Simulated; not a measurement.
# Calculations on ZnPt

Part 1: Relaxation

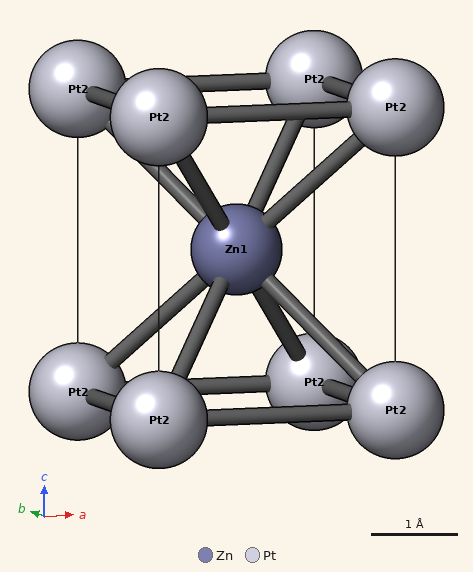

Starting structure of solid ZnPt (set up in P4/mmm). The picture is a ball-and-stick view of the cell of the calculation, seen slightly off an axis.

Case: volume × 1.06, shape and atoms relaxed.

All numbers below come from an electronic-structure code, DFT r2SCAN, scalar-relativistic, plane waves, PAW.

Input file:
```yaml
crystal:
  lattice:
    - [2.9075828635, 0.0, 0.0]
    - [0.0, 2.9075828635, 0.0]
    - [0.0, 0.0, 3.5469414074]
  atoms:
    - { symbol: Zn, position: [0.5, 0.5, 0.5] }
    - { symbol: Pt, position: [0.0, 0.0, 0.0] }
basis:
  ecutwfc: 500
kpoints:
  mp_grid: { grid: [14, 14, 12] }
hamiltonian:
  xc: r2scan
scf:
  occupations: { method: gaussian, width: 0.1 }
output:
  forces: true
  stress: true
  eigenvalues: true
relax:
  adjacent_minimum: "off"
  f_tol: 0.01
  max_steps: 30
  cell: { stress_tol: 0.1, fix: [volume] }
```

Launched with:
```bash
dft run input.yaml --threads 1 --pin off --max-ram 2560MiB --backend cpu --events-out ev --progress --plain --runs-dir out
```

Predict the outcome.

Answer. The atoms keep their places relative to the cell (all moves are under 0.005 Å). The drawn cell changes at constant volume: a = b 2.908 → 2.901 Å (−0.2 %), c 3.547 → 3.563 Å (+0.4 %). Among the contacts that change: Zn1–Zn1 2.908 → 2.901 Å, Pt2–Pt2 2.908 → 2.901 Å. The space group stays P4/mmm (No. 123). The energy falls by 0.2 meV per cell of the calculation in 2 accepted moves (3 points after the start). All forces vanish by symmetry, so only the cell relaxes. The pressure goes from −9.87 to −9.82 GPa. At 1 point the geometry stayed and the basis and grid were re-selected for the new cell (energy shift of less than 0.05 meV per cell of the calculation at most each time).

Part 2: Relaxation

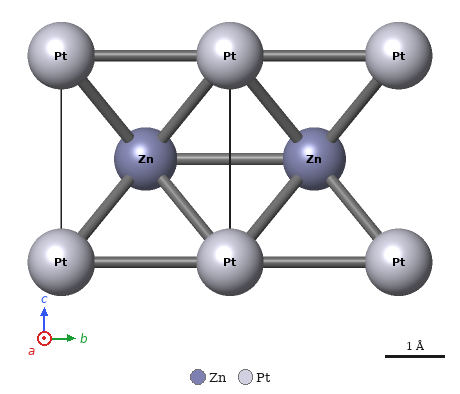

Starting structure of crystalline ZnPt (set up in P4/mmm). The picture is a ball-and-stick view of the cell of the calculation, repeated 1 × 2 × 1 with one cell outlined, seen along the a axis.

Computed with DFT r2SCAN, scalar-relativistic, plane waves, PAW.

Input file:
```yaml
crystal:
  lattice:
    - [2.864, 0.0, 0.0]
    - [0.0, 2.864, 0.0]
    - [0.0, 0.0, 3.51]
  atoms:
    - { symbol: Zn, position: [0.5, 0.5, 0.5] }
    - { symbol: Pt, position: [0.0, 0.0, 0.0] }
basis:
  ecutwfc: 500
kpoints:
  mp_grid: { grid: [14, 14, 12] }
hamiltonian:
  xc: r2scan
scf:
  occupations: { method: gaussian, width: 0.1 }
output:
  forces: true
  stress: true
  eigenvalues: true
  write_density: true
  write_potential: true
  elf: true
  volumetric_format: npy
relax:
  adjacent_minimum: "off"
  f_tol: 0.005
  max_steps: 80
  cell: { stress_tol: 0.05 }
```

Command:
```bash
dft run input.yaml --threads 1 --pin off --max-ram 2560MiB --backend cpu --events-out ev --progress --plain --runs-dir out
```

What does the optimiser find from here?

No atom moves by more than 0.005 Å relative to the cell. The volume changes by −1.7 %, with a = b 2.864 → 2.855 Å (−0.3 %), c 3.510 → 3.471 Å (−1.1 %). Some distances before and after: Zn1–Pt2 2.680 → 2.662 Å, Zn1–Zn1 2.864 → 2.855 Å, Pt2–Pt2 2.864 → 2.855 Å. The space group stays P4/mmm (No. 123). Over 4 accepted moves (5 points after the start) the energy falls by 2.7 meV per atom. All forces vanish by symmetry, so only the cell relaxes. Pressure: −3.26 GPa at the start and −0.01 GPa at the end. The SCF was repeated once at an unchanged geometry on a basis and grid sized afresh for the cell, which shifted the energy by 0.1 meV per atom at most. The run took 2.1 min on 1 thread of Arm Neoverse V1, with other jobs on the host, peak memory 0.52 GiB.

Step by step:

```tsv
step	E − E(0), meV/atom	pressure, GPa	volume, Å³/atom	note
0	0.00	-3.26	14.395	
1	-1.93	1.93	14.015	
2	-2.76	-0.06	14.151	
3	-2.79	-0.03	14.148	
4	-2.80	0.00	14.144	
5	-2.70	-0.01	14.144	same geometry, new basis
```

The end point in the same view:

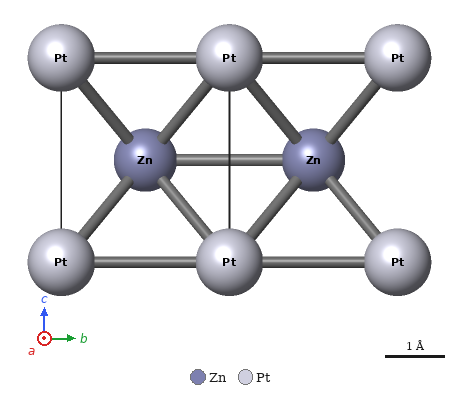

Part 3: A change

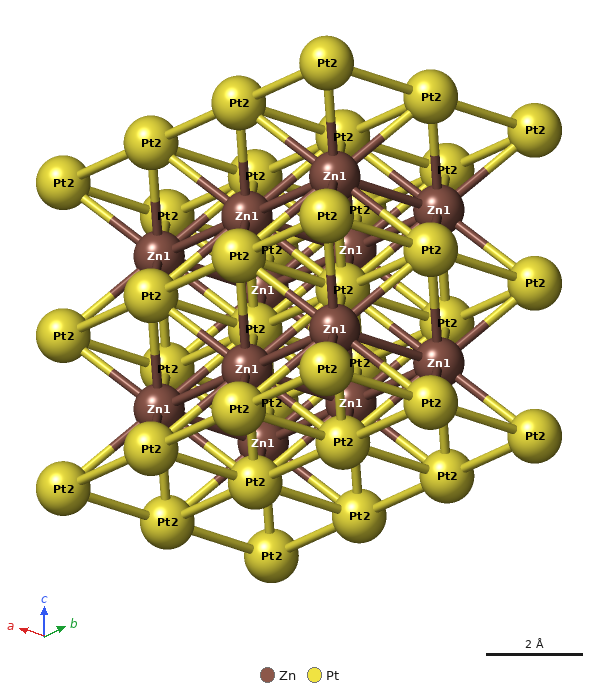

Reference structure: a crystal of ZnPt (set up in P4/mmm). A ball-and-stick model of the cell of the calculation, repeated 2 × 3 × 2 with one cell outlined, seen from a free direction.

The calculation used DFT r2SCAN, scalar-relativistic, plane waves, PAW. Settings: plane-wave cutoff 500 eV; k-point mesh 14 × 14 × 12; occupations gaussian; smearing width 0.1 eV; no spin polarisation.

Now this is done to it. The volume is changed by −12.0 %. The cell's shape and the atoms are relaxed at that volume.

> What is the effect?

Energy change: +162 meV per atom. Pressure: 0.0 GPa before, 34.8 GPa after. The drawn cell changes as follows: a = b 2.855 → 2.751 Å (−3.6 %), c 3.471 → 3.289 Å (−5.2 %); the volume changes by −12.0 %. No atom moves by more than 0.005 Å relative to the cell. Near-neighbour distances before and after: Pt–Zn 2.662 → 2.547 Å, Zn–Zn 2.855 → 2.751 Å, Pt–Pt 2.855 → 2.751 Å. The space group stays P4/mmm (No. 123).

Drawn alike, the variant:

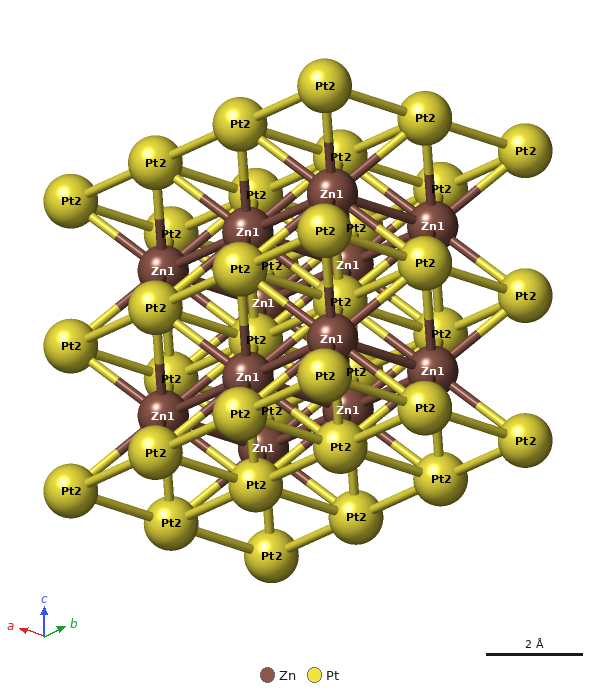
